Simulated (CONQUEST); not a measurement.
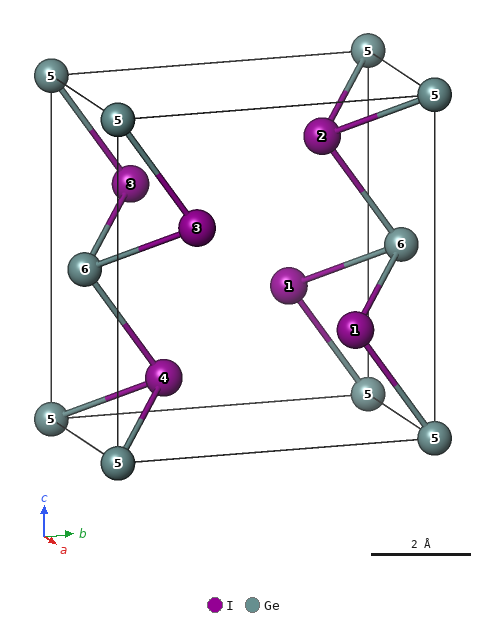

Fig. 1: The structure as given in the input (ball-and-stick view of the cell of the calculation, seen slightly off an axis; atoms are numbered from 1 in the order of the input). Near neighbours in the crystal (not all of them lie inside the picture): I has 3 Ge at 2.93 Å; Ge has 6 I at 2.93 Å.

## Geometry relaxation, with input and output: GeI₂ (part 1 of 2)

GeI₂ (6 atoms in the cell), computed with Kohn-Sham DFT of a periodic cell, SOGGA, PseudoDojo NC PBEsol, no spin polarisation (CONQUEST 1.3).

The structure derives from an entry of the Crystallography Open Database.

### What the program printed
```
Simulation cell dimensions:     7.8046 a0 x    12.8312 a0 x    13.5179 a0

      Atomic coordinates (a0)
         Atom         X         Y         Z  Species
            1    0.0000    9.6234    4.5060        1
            2    3.9023    9.6234   11.2649        1
            3    0.0000    3.2078    9.0119        1
            4    3.9023    3.2078    2.2530        1
            5    0.0000    0.0000    0.0000        2
            6    3.9023    0.0000    6.7590        2

         Monkhorst-Pack mesh:   4 x   3 x   2 gamma-centred
        This calculation includes non-local pseudopotentials,
         with a maximum core radius of      7.09479220

    Job title: GeI2
    Job to be run: CG atomic relaxation

    Ground state search:
      Support functions represented with PAO basis
      1:1 PAO to SF mapping
      Non-spin-polarised electrons
      Solving for the K matrix using diagonalisation
      Using Fermi-Dirac smearing

    Integration grid size:     32 x   60 x   60

    Integration grid spacing:  0.244 a0 x 0.214 a0 x 0.225 a0

    Number of species:  2
    --------------------------------------------------------
    |   #  mass (au)  Charge (e)  SF Rad (a0)  NSF  Label  |
    --------------------------------------------------------
    |   1    126.900       7.000        6.829    9  I      |
    |   2     72.610      14.000        7.561   14  Ge     |
    --------------------------------------------------------
          SCF tolerance:                 0.00000100
          SCF iterations:               100

    LibXC version:  6. 2. 2
    Using the GGA functional Second-order generalized gradient approximation
    Using the GGA functional Perdew, Burke & Ernzerhof

           radial cut-off to be used is taken to be max PAO cut-off radius for this species:    6.503269

           greatest ang. mom. for making density from PAOs:  2

           radial cut-off to be used is taken to be max PAO cut-off radius for this species:    7.094792

           greatest ang. mom. for making density from PAOs:  2
    Minimum blocs/proc is     1800. Maximum blocs/proc is     1800
    set_atom_dens: In set_atomic_density, electrons :      56.000000000000
 matrix_size & matrix_size_padH =           64          64

    Screened ion int: energy:    -179.014604896034 Ha

    cg_run: starting relaxation with safemin line minimisation
    cg_run: Tolerance:   0.0010 Ha/a0 Maximum steps:   30
      PulayMixSC: Starting Pulay mixing, A_up =  0.500 A_dn =  0.500
      PulayMixSC: Spin non-polarised calculation.
          Harris-Foulkes Energy            :      -229.907004106048703 Ha
      PulayMixSC: Pulay iteration     1 residual:              0.92907E-03
          Harris-Foulkes Energy            :      -229.899420072804020 Ha
      PulayMixSC: Pulay iteration     2 residual:              0.49107E-03
          Harris-Foulkes Energy            :      -229.896794572135832 Ha
      PulayMixSC: Pulay iteration     3 residual:              0.26325E-03
          Harris-Foulkes Energy            :      -229.895677757703368 Ha
      PulayMixSC: Pulay iteration     4 residual:              0.44249E-04
          Harris-Foulkes Energy            :      -229.895664763029174 Ha
      PulayMixSC: Pulay iteration     5 residual:              0.10777E-04
          Harris-Foulkes Energy            :      -229.895664402990519 Ha
      PulayMixSC: Pulay iteration     6 residual:              0.32825E-06
      PulayMixSC: Reached SCF tolerance of  0.32825E-06 after      6 iterations
      | Number of electrons      =        56.000093
      |* Harris-Foulkes energy   =      -229.895664402990519 Ha
      |* DFT total energy        =      -229.895664400796989 Ha

      force: Forces on atoms (Ha/a0)
      force:  Atom   X              Y              Z
      force:     1   0.0000000000  -0.0136340478  -0.0004016544
      force:     2  -0.0000000000  -0.0136340478  -0.0004016544
      force:     3  -0.0000000000   0.0136340478   0.0004016544
      force:     4  -0.0000000000   0.0136340478   0.0004016544
      force:     5   0.0000000000  -0.0000000000   0.0000000000
      force:     6   0.0000000000  -0.0000000000   0.0000000000

      force: Maximum force :        0.01363405(Ha/a0) on atom         1 in y direction
      force: Force Residual:        0.01113698 Ha/a0
      force: Total stress:         -2.36758196     0.00000000     0.00000000 GPa
                             0.00000000    -3.10131030    -0.08792555
                             0.00000000    -0.08792556    -2.50224185
      force: Average pressure:      2.65704470 GPa

      get_E_and_F: Change in energy during last step of electronic optimisation:  0.36004E-06

    GeomOpt - Iter:    0 MaxF:   0.01363405 Ha/a0 E:    -229.89566440 Ha dE:     0.00000000 Ha

    cg_run: gamma =   0.00000000

      safemin: seeking bracketing triplet of points

      PulayMixSC: Starting Pulay mixing, A_up =  0.500 A_dn =  0.500
      PulayMixSC: Spin non-polarised calculation.
          Harris-Foulkes Energy            :      -229.896178855517263 Ha
      PulayMixSC: Pulay iteration     1 residual:              0.65549E-05
          Harris-Foulkes Energy            :      -229.896178359037776 Ha
      PulayMixSC: Pulay iteration     2 residual:              0.19864E-05
          Harris-Foulkes Energy            :      -229.896178328929267 Ha
      PulayMixSC: Pulay iteration     3 residual:              0.57880E-06
      PulayMixSC: Reached SCF tolerance of  0.57880E-06 after      3 iterations
      | Number of electrons      =        56.000077
      |* Harris-Foulkes energy   =      -229.896178328929267 Ha
      |* DFT total energy        =      -229.896178326310917 Ha
      get_E_and_F: Change in energy during last step of electronic optimisation:  0.30109E-07
      PulayMixSC: Starting Pulay mixing, A_up =  0.500 A_dn =  0.500
      PulayMixSC: Spin non-polarised calculation.
          Harris-Foulkes Energy            :      -229.896671701502981 Ha
      PulayMixSC: Pulay iteration     1 residual:              0.65238E-05
          Harris-Foulkes Energy            :      -229.896671196901849 Ha
      PulayMixSC: Pulay iteration     2 residual:              0.19795E-05
          Harris-Foulkes Energy            :      -229.896671168708764 Ha
      PulayMixSC: Pulay iteration     3 residual:              0.65341E-06
      PulayMixSC: Reached SCF tolerance of  0.65341E-06 after      3 iterations
      | Number of electrons      =        56.000079
      |* Harris-Foulkes energy   =      -229.896671168708764 Ha
      |* DFT total energy        =      -229.896671157012349 Ha
      get_E_and_F: Change in energy during last step of electronic optimisation:  0.28193E-07
      PulayMixSC: Starting Pulay mixing, A_up =  0.500 A_dn =  0.500
      PulayMixSC: Spin non-polarised calculation.
          Harris-Foulkes Energy            :      -229.897593044534688 Ha
      PulayMixSC: Pulay iteration     1 residual:              0.13344E-04
          Harris-Foulkes Energy            :      -229.897590926682057 Ha
      PulayMixSC: Pulay iteration     2 residual:              0.39297E-05
          Harris-Foulkes Energy            :      -229.897590804987175 Ha
      PulayMixSC: Pulay iteration     3 residual:              0.12112E-05
          Harris-Foulkes Energy            :      -229.897590798401666 Ha
      PulayMixSC: Pulay iteration     4 residual:              0.38238E-06
      PulayMixSC: Reached SCF tolerance of  0.38238E-06 after      4 iterations
      | Number of electrons      =        56.000097
      |* Harris-Foulkes energy   =      -229.897590798401666 Ha
      |* DFT total energy        =      -229.897590787093179 Ha
      get_E_and_F: Change in energy during last step of electronic optimisation:  0.65855E-08
      PulayMixSC: Starting Pulay mixing, A_up =  0.500 A_dn =  0.500
      PulayMixSC: Spin non-polarised calculation.
          Harris-Foulkes Energy            :      -229.899182928795739 Ha
      PulayMixSC: Pulay iteration     1 residual:              0.27419E-04
          Harris-Foulkes Energy            :      -229.899173727710718 Ha
      PulayMixSC: Pulay iteration     2 residual:              0.79969E-05
          Harris-Foulkes Energy            :      -229.899173205861416 Ha
      PulayMixSC: Pulay iteration     3 residual:              0.24199E-05
          Harris-Foulkes Energy            :      -229.899173168632586 Ha
      PulayMixSC: Pulay iteration     4 residual:              0.30424E-06
      PulayMixSC: Reached SCF tolerance of  0.30424E-06 after      4 iterations
      | Number of electrons      =        56.000102
      |* Harris-Foulkes energy   =      -229.899173168632586 Ha
      |* DFT total energy        =      -229.899173168492723 Ha
      get_E_and_F: Change in energy during last step of electronic optimisation:  0.37229E-07
      PulayMixSC: Starting Pulay mixing, A_up =  0.500 A_dn =  0.500
      PulayMixSC: Spin non-polarised calculation.
          Harris-Foulkes Energy            :      -229.901353885127406 Ha
      PulayMixSC: Pulay iteration     1 residual:              0.57622E-04
          Harris-Foulkes Energy            :      -229.901311436589850 Ha
      PulayMixSC: Pulay iteration     2 residual:              0.16434E-04
          Harris-Foulkes Energy            :      -229.901309140257752 Ha
      PulayMixSC: Pulay iteration     3 residual:              0.51102E-05
          Harris-Foulkes Energy            :      -229.901309001765611 Ha
      PulayMixSC: Pulay iteration     4 residual:              0.16335E-05
          Harris-Foulkes Energy            :      -229.901308951379463 Ha
      PulayMixSC: Pulay iteration     5 residual:              0.47517E-06
      PulayMixSC: Reached SCF tolerance of  0.47517E-06 after      5 iterations
      | Number of electrons      =        56.000098
      |* Harris-Foulkes energy   =      -229.901308951379463 Ha
      |* DFT total energy        =      -229.901308948797350 Ha
      get_E_and_F: Change in energy during last step of electronic optimisation:  0.50386E-07
      PulayMixSC: Starting Pulay mixing, A_up =  0.500 A_dn =  0.500
      PulayMixSC: Spin non-polarised calculation.
          Harris-Foulkes Energy            :      -229.901833384971553 Ha
      PulayMixSC: Pulay iteration     1 residual:              0.12746E-03
          Harris-Foulkes Energy            :      -229.901619161898083 Ha
      PulayMixSC: Pulay iteration     2 residual:              0.36045E-04
          Harris-Foulkes Energy            :      -229.901608048937248 Ha
      PulayMixSC: Pulay iteration     3 residual:              0.12520E-04
          Harris-Foulkes Energy            :      -229.901608079161150 Ha
      PulayMixSC: Pulay iteration     4 residual:              0.89725E-05
          Harris-Foulkes Energy            :      -229.901606325497511 Ha
      PulayMixSC: Pulay iteration     5 residual:              0.11410E-05
          Harris-Foulkes Energy            :      -229.901606322299187 Ha
      PulayMixSC: Pulay iteration     6 residual:              0.37667E-07
      PulayMixSC: Reached SCF tolerance of  0.37667E-07 after      6 iterations
      | Number of electrons      =        56.000106
      |* Harris-Foulkes energy   =      -229.901606322299187 Ha
      |* DFT total energy        =      -229.901606322280429 Ha
      get_E_and_F: Change in energy during last step of electronic optimisation:  0.31983E-08
      PulayMixSC: Starting Pulay mixing, A_up =  0.500 A_dn =  0.500
      PulayMixSC: Spin non-polarised calculation.
          Harris-Foulkes Energy            :      -229.888108520796806 Ha
      PulayMixSC: Pulay iteration     1 residual:              0.30280E-03
          Harris-Foulkes Energy            :      -229.886943947499191 Ha
      PulayMixSC: Pulay iteration     2 residual:              0.96147E-04
          Harris-Foulkes Energy            :      -229.886895181311218 Ha
      PulayMixSC: Pulay iteration     3 residual:              0.49600E-04
          Harris-Foulkes Energy            :      -229.886871485648669 Ha
      PulayMixSC: Pulay iteration     4 residual:              0.34034E-04
          Harris-Foulkes Energy            :      -229.886849332206424 Ha
      PulayMixSC: Pulay iteration     5 residual:              0.28768E-05
```

The SOGGA relaxation behind this took 53 s of wall time on one thread of Intel Xeon 6975P-C (Granite Rapids). Launch command: `Conquest`. The host was shared, so the time is rough.
